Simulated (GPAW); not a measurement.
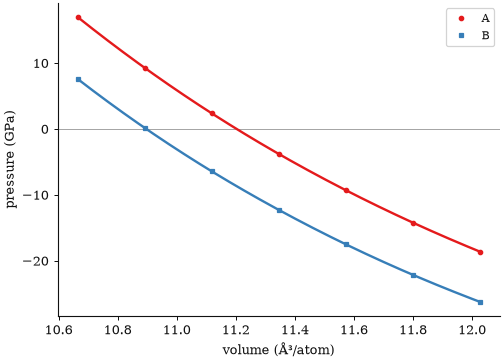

Plotted: pressure against volume, with one curve for each functional, for Co₃W (space group Pm-3m). The labels are replaced by letters. In alphabetical order the cases are: LDA; PBEsol.

Calculation (GPAW 26.7.0): PAW DFT in plane waves, on a grid or in atomic orbitals, collinear spins; energies at scaled volumes of the given cell, shape and fractions fixed, counted from the fit's minimum, third-order Birch-Murnaghan fit. All runs: collinear spin.

occupations Fermi–Dirac; smearing width 0.05 eV; wave cutoff 600 eV.

> Which letter stands for which functional?

A: PBEsol; B: LDA.

Cost: of two timed runs behind this (inputs of 4 atoms), the shorter took 7.9 min of wall time and the longer 12 min, on one thread of Arm Neoverse V2. The hosts were shared with other jobs, which can slow a run.
